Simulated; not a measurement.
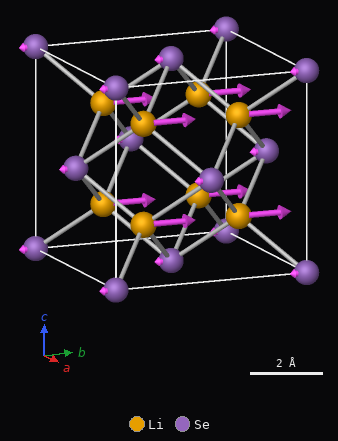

The lowest optical mode of crystalline Li₂Se relaxed at 4 GPa, space group Fm-3m (No. 225), at the zone centre. Displacements are drawn as pink arrows; their common scale and sign are arbitrary. A ball-and-stick model of the conventional cell (4 times the calculation's cell), seen slightly off an axis. Lengths and directions refer to the drawn axes.

Theory: DFT PBEsol, scalar-relativistic, plane waves, PAW. (plane-wave cutoff 420 eV; k-point mesh 8 × 8 × 8; occupations fixed; target pressure 4 GPa; no spin polarisation)

Frequencies are those without the non-analytic (LO–TO) term.

Q: Is the structure stable against all modes at this point?

A: Yes: this softest mode has a real frequency, and so have all others here. That speaks for this wave vector alone: the rest of the zone isn't judged here. This is the T₁u mode (triply degenerate; one member of the set is drawn) at 336 cm⁻¹, the lowest optical level, infrared-active by symmetry. The Li sublattice moves against the Se sublattice, along b; the kinetic energy is shared as Li 85 %, Se 15 %. Its infrared intensity is 19 (D/Å)²/amu for the set. The value is the transverse one; the longitudinal partner lies at 418 cm⁻¹.

Time and hardware: the PBEsol phonon run behind this took 99 s of wall time on one thread (processor not recorded). Launch command: `dft run input.yaml --threads 1 --pin off --max-ram 1228MiB --backend cpu --events-out ev --progress --plain --runs-dir out`. The program was a development build.
